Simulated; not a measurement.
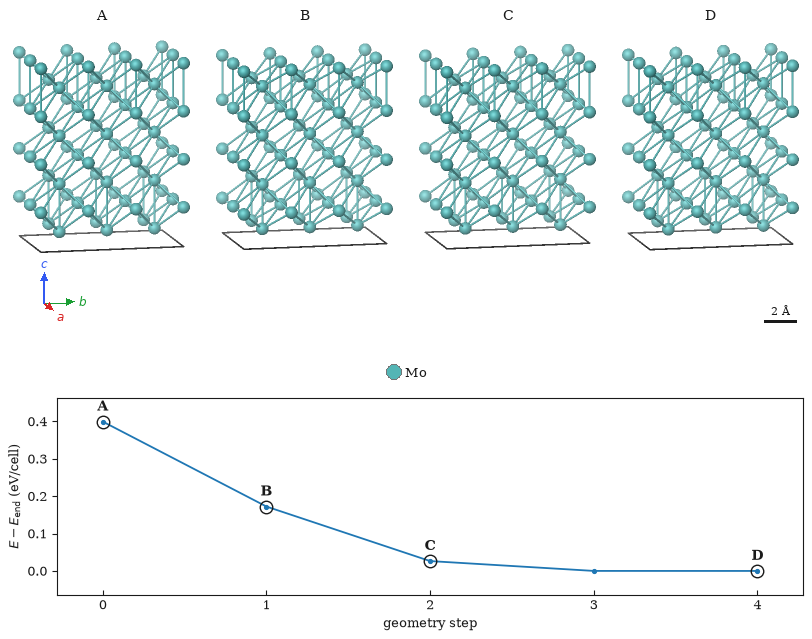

Frames of a relaxation of a slab of composition Mo (cut from the Im-3m phase), marked on the history of the run. A ball-and-stick model of the 2 × 3 repeat of the cell, outlined in the plane, without the vacuum, seen slightly off an axis.

Case: (1 0 0) slab, atoms relaxed. The slab is the (1 0 0) face of Mo.

Computed with DFT PBEsol, scalar-relativistic, plane waves, PAW.

Input file:
```yaml
crystal:
  lattice:
    - [3.1293068541, 0.0, 0.0]
    - [0.0, 3.1293068541, 0.0]
    - [0.0, 0.0, 25.9525739894]
  atoms:
    - { symbol: Mo, position: [0.5, 0.5, 0.2889886762] }
    - { symbol: Mo, position: [0.0, 0.0, 0.3492776258] }
    - { symbol: Mo, position: [0.5, 0.5, 0.4095665755] }
    - { symbol: Mo, position: [0.0, 0.0, 0.4698555252] }
    - { symbol: Mo, position: [0.5, 0.5, 0.5301444748] }
    - { symbol: Mo, position: [0.0, 0.0, 0.5904334245] }
    - { symbol: Mo, position: [0.5, 0.5, 0.6507223742] }
    - { symbol: Mo, position: [0.0, 0.0, 0.7110113238] }
basis:
  ecutwfc: 420
kpoints:
  mp_grid: { grid: [11, 11, 1] }
hamiltonian:
  xc: pbesol
scf:
  occupations: { method: gaussian, width: 0.1 }
output:
  forces: true
  eigenvalues: true
  write_density: true
  write_potential: true
  elf: true
  volumetric_format: npy
relax:
  adjacent_minimum: "off"
  f_tol: 0.02
  max_steps: 60
efield:
  axis: 3
  dipole_correction: true
  ramp_width: 0.04
```

Command:
```bash
dft run input.yaml --threads 1 --pin off --max-ram 2560MiB --backend cpu --events-out ev --progress --plain --runs-dir out
```

> Describe the path.

The energy falls by 0.399 eV per cell of the calculation in 4 geometry steps. Largest force component: 1.7 eV/Å at the start, 0.0055 eV/Å at the end. The largest moves relative to the layer's centre, 0.17 Å, are those of Mo1 and Mo8. Mo8 goes along the normal (−c). The cell stays as it was. Near-neighbour distances that change, for instance: Mo1–Mo3 3.129 → 2.995 Å, Mo1–Mo2 2.710 → 2.595 Å, Mo2–Mo3 2.710 → 2.754 Å, Mo3–Mo4 2.710 → 2.675 Å. Among the angles between lasting bonds that change: Mo7–Mo8–Mo7 109.5° → 117.0°, Mo7–Mo8–Mo7 70.5° → 74.2°. From step 0 to 1: Mo atoms move most (0.19 Å), energy −0.227 eV per cell of the calculation. From step 1 to 2: Mo atoms move most (0.12 Å), energy −0.146 eV per cell of the calculation. From step 2 to 4: Mo atoms move most (0.05 Å), energy −26.4 meV per cell of the calculation.

```json
{"step": "0", "E − E(0), meV/atom": "0.00", "largest force component, eV/Å": "1.6875"}
{"step": "1", "E − E(0), meV/atom": "-28.40", "largest force component, eV/Å": "1.2555"}
{"step": "2", "E − E(0), meV/atom": "-46.63", "largest force component, eV/Å": "0.3295"}
{"step": "3", "E − E(0), meV/atom": "-49.92", "largest force component, eV/Å": "0.0283"}
{"step": "4", "E − E(0), meV/atom": "-49.93", "largest force component, eV/Å": "0.0055"}
```

Timing: the PBEsol relaxation behind this (8 atoms in its input) needed 3.3 min of wall time on one thread of Intel Xeon Platinum 8259CL (Skylake/Cascade Lake), with a peak memory of 0.68 GiB. The host was shared, so the time is rough. The program was a development build.
